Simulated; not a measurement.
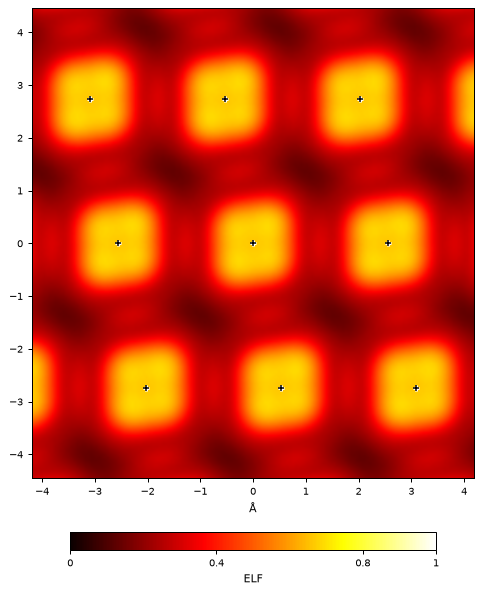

The electron localisation function on a plane through atoms (crosses mark nuclei in the plane).

These are results of DFT PBE, scalar-relativistic, plane waves, PAW, not measurements.

Candidates:
A. Pt, a = 2.56 Å, b = 2.70 Å, c = 2.79 Å, α = 115.30°, β = 100.99°, γ = 106.33°. Space group P-1; a cell that goes back to a database of computed crystals (as listed there, or changed since), not necessarily the ambient phase; computed pressure about 8 GPa in this cell.
B. Cu, a = 2.47 Å, b = 2.47 Å, c = 4.03 Å, α = 90.00°, β = 90.00°, γ = 120.00°. Space group P6₃/mmc; a structure from a database of computed crystals, not necessarily the ambient phase; changed on purpose from its base cell (equal strain along all axes, cell held, atoms relaxed: -4.0 %); computed pressure about 23 GPa in this cell; computed without spin polarisation.
C. Ti, a = 3.03 Å, b = 3.03 Å, c = 4.54 Å, α = 90.00°, β = 90.00°, γ = 120.00°. Space group P6₃/mmc; changed on purpose from its base cell (biaxial strain in the a-b plane, c and atoms relaxed: +3.0 %); computed pressure about −4 GPa in this cell; computed without spin polarisation.

Which system is this?

Answer. Candidate A: Pt on the (010) plane of the conventional cell, which holds Pt. Pt–Pt (2.56 Å): the ELF is about 0.30 at the midpoint; no shared electron pair shows on this line. Pt–Pt (2.79 Å): the ELF is about 0.30 at the midpoint; no localised pair shows between them.

Wall-clock times: PBE single point (2 atoms), 4.5 s on one thread of AMD EPYC 9R45 (Zen 5); PBE cell relaxation (2 atoms), 20 s on one thread of AMD EPYC 9R45 (Zen 5); PBE relaxation, 37 s on one thread of AMD EPYC 7R43 (Zen 3). The times give a sense of scale, and aren't a controlled comparison. The hosts were shared, so the times are rough. The program was a development build.
